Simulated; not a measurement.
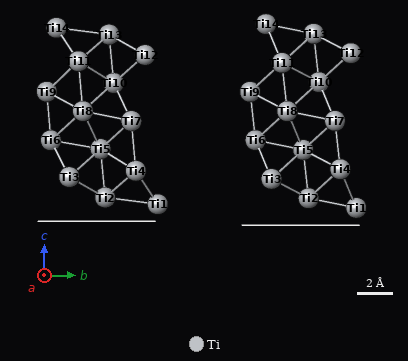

Two geometries of a slab of composition Ti (cut from the P6_3/mmc phase), drawn at one scale. One is the start of a relaxation, the other its converged end. The picture is a ball-and-stick view of the 3 × 1 repeat of the cell, outlined in the plane, without the vacuum, seen along the a axis.

These are results of DFT PBEsol, scalar-relativistic, plane waves, PAW, not measurements. Settings: plane-wave cutoff 420 eV; k-point mesh 12 × 5 × 1; occupations gaussian; smearing width 0.1 eV; no spin polarisation; dipole correction; atoms relaxed in a fixed cell; force threshold 0.02 eV/Å; at most 60 steps.

Question: Which one is relaxed?

Answer: The left one is the relaxed one. Case: (1 0 2) slab, atoms relaxed. The slab is the (1 0 2) face of Ti. Over 4 accepted moves (5 points after the start) the energy falls by 0.319 eV per cell of the calculation. The largest force component goes from 0.79 to 0.02 eV/Å. The line search rejected the trial step at point 3 of the run, counted from 0. The largest moves relative to the structure's centre, 0.39 Å, are those of Ti1 and Ti14. Ti14 goes at 56° to the normal (−c side). The cell doesn't change. Among the contacts that change: Ti13–Ti14 2.841 → 3.096 Å, Ti12–Ti14 2.900 → 2.702 Å, Ti11–Ti13 2.900 → 2.781 Å, Ti11–Ti12 2.841 → 2.939 Å.

Time and hardware: the PBEsol relaxation behind this (14 atoms in its input) needed 8.8 min on 2 threads of Arm Neoverse V2, with a peak memory of 1.4 GiB. Launch command: `dft run input.yaml --threads 2 --pin off --max-ram 5120MiB --backend cpu --events-out ev --progress --plain --runs-dir out`. The host was shared, and the program was a development build.
